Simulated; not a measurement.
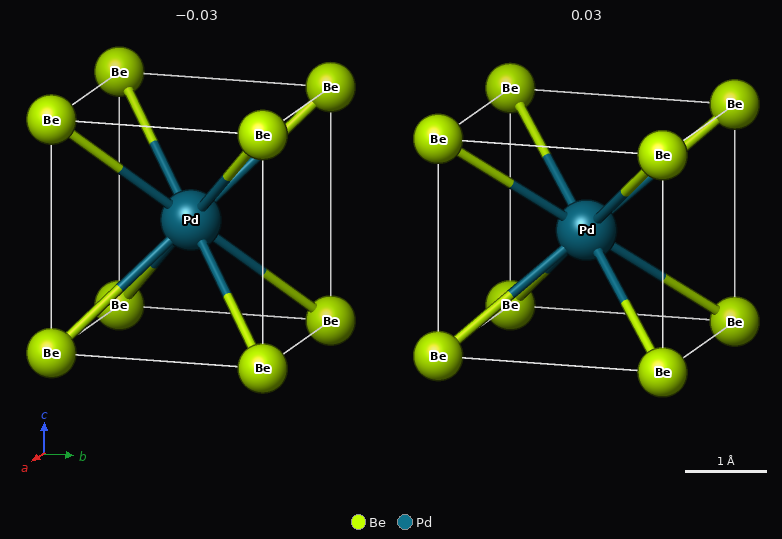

Crystalline BePd (set up in Pm-3m), under biaxial strain in the a–b plane (c relaxed, atoms fixed by symmetry), with energies (extrapolated to zero smearing) counted from the relaxed crystal, which is the row at zero. The picture shows the first and the last member. Style: ball-and-stick. Shown: the cell of the calculation, slightly off an axis.

Computed with an electronic-structure code: DFT PBE, scalar-relativistic, plane waves, PAW. Set-up: plane-wave cutoff 420 eV; k-point mesh 14 × 14 × 14; occupations gaussian; smearing width 0.1 eV; no spin polarisation; force threshold 0.008 eV/Å.

```tsv
strain	energy (meV/atom)	a (Å)	c (Å)
−0.03	6.18	2.744	2.964
−0.02	?	?	?
−0.01	0.38	2.800	2.882
0.0	0.00	2.829	2.829
0.01	0.61	2.857	2.792
0.02	5.09	2.885	2.773
0.03	13.67	2.914	2.756
```

> One row is withheld. What does the calculation give there?

A parabola through three neighbouring rows (−0.03, −0.01, 0.0) gives, with Lagrange weights, (0.3333)(6.18) + (1.0000)(0.38) + (−0.3333)(0.00) = 2.44 meV/atom. The calculation gives 1.53 meV/atom (a = 2.772 Å, c = 2.928 Å). The estimate is 0.91 meV/atom too high. The miss is large: three rows don't fix the curve here, or the series isn't smooth. From the first member to the last: Pd–Pd 2.964 → 2.756 Å, Pd–Pd 2.744 → 2.914 Å, Be–Pd 2.441 → 2.479 Å.

The whole series:

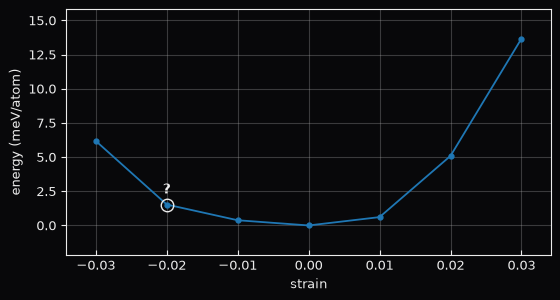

Wall time of the runs with 2 atoms in the input, where recorded: PBE single point, 2.7 s; PBE cell relaxation (6 runs), 22 to 28 s each. They ran on one thread (processor not recorded). This isn't a like-for-like benchmark. The program was a development build.
